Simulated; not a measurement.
**BaMn₂As₂: density, localisation and related maps**

```
Ba As Mn
1.0
     4.26368    0.00000    0.00000
     0.00000    4.26368    0.00000
     0.00000    0.00000   13.38097
Ba As Mn
2 4 4
Direct
  0.00000 0.00000 0.00000
  0.50000 0.50000 0.50000
  0.00000 0.00000 0.36192
  0.50000 0.50000 0.86192
  0.50000 0.50000 0.13808
  0.00000 0.00000 0.63808
  0.50000 0.00000 0.25000
  0.00000 0.50000 0.75000
  0.00000 0.50000 0.25000
  0.50000 0.00000 0.75000
```

Space group I4/mmm; a structure from a database of computed crystals, not necessarily the ambient phase; not relaxed (largest force 0.6 eV/Å); computed pressure about −4 GPa in this cell; the SCF solution may not be the lowest one; the program warned that another magnetic order may lie lower; spin-polarised.

The calculation used an electronic-structure code, Kohn-Sham DFT of a periodic cell, PBE, built-in PAW.

In a PAW calculation such maps are meaningful between the atoms, not at the nuclei.

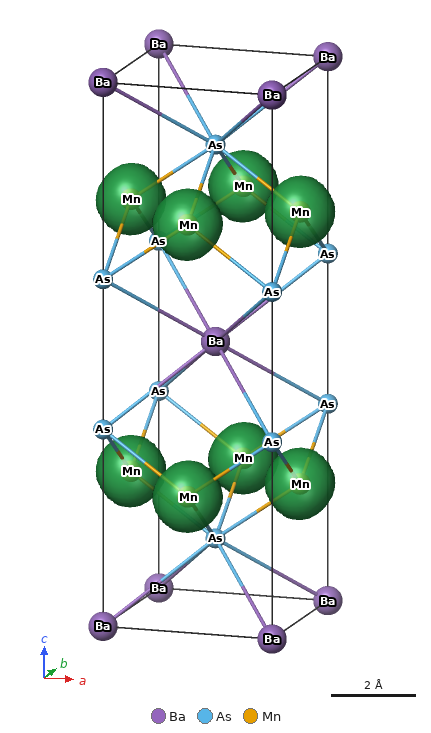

Figure 1. Isosurface of the spin density at +0.3 e/Å³ (green), seen slightly off an axis. Sticks mark near contacts.

Describe the spin distribution.

Answer. The spin density sits on Mn: +3.6 μB (×4) in one cell of 10 atoms, with smaller moments on Ba (up to +0.06 μB) and As (up to −0.07 μB): parallel moments (a ferromagnetic arrangement) in this solution. The cell of the calculation (5 atoms) carries 7.8 μB of net spin moment.

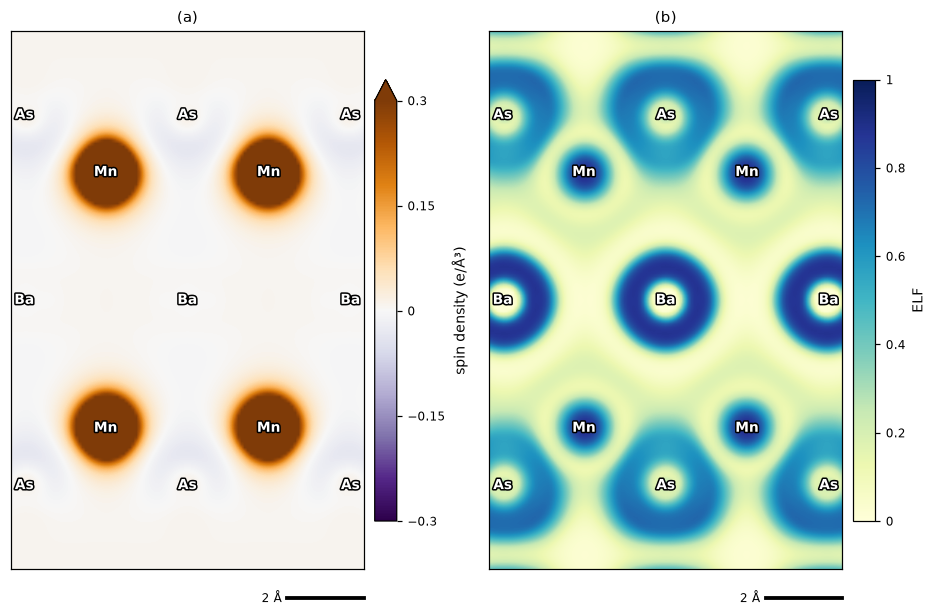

Figure 2. (a) spin density (up minus down); (b) electron localisation function on the (100) plane of the conventional cell.

What do the fields say about this system?

Answer.
- The plane passes through Ba, As and Mn nuclei.
- Mn–As (2.61 Å): the ELF is about 0.45 at the midpoint.
- The features right at Ba and Mn lie inside the PAW spheres, where the map follows smoothed inner orbitals and isn't to be read closely.

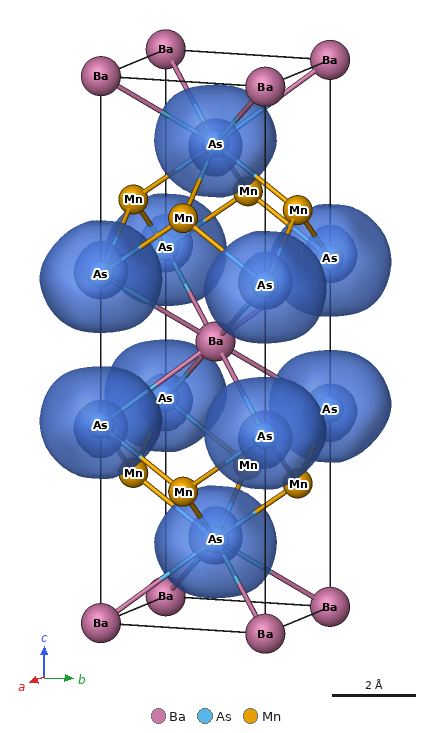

Figure 3. Isosurface of the ELF at 0.55 (blue), seen slightly off an axis. Only the valence region is drawn (cores and ρ < 0.01 e/Å³ removed). Sticks mark near contacts.

Identify the bonds, lone pairs and shells in this picture.

Answer. At this value the surface marks out four regions wrapped around As (the valence shell of each), counted in one cell of 10 atoms. Regions shared between cells count once.


 Ba–As (3.54 Å): the ELF peaks at about 0.70 in the valence shell of As, 1.1 Å from its nucleus, and drops to about 0.10 between the two atoms; no localised pair shows between them.

Cost: the PBE single point behind this (5 atoms in its input) needed 7.9 s on 2 threads of Arm Neoverse V2, with a peak memory of 0.53 GiB. The command was `dft run input.yaml --threads 2 --pin off --max-ram 5120MiB --backend cpu --events-out ev --progress --plain --runs-dir out`. The host was shared, and the program was a development build.
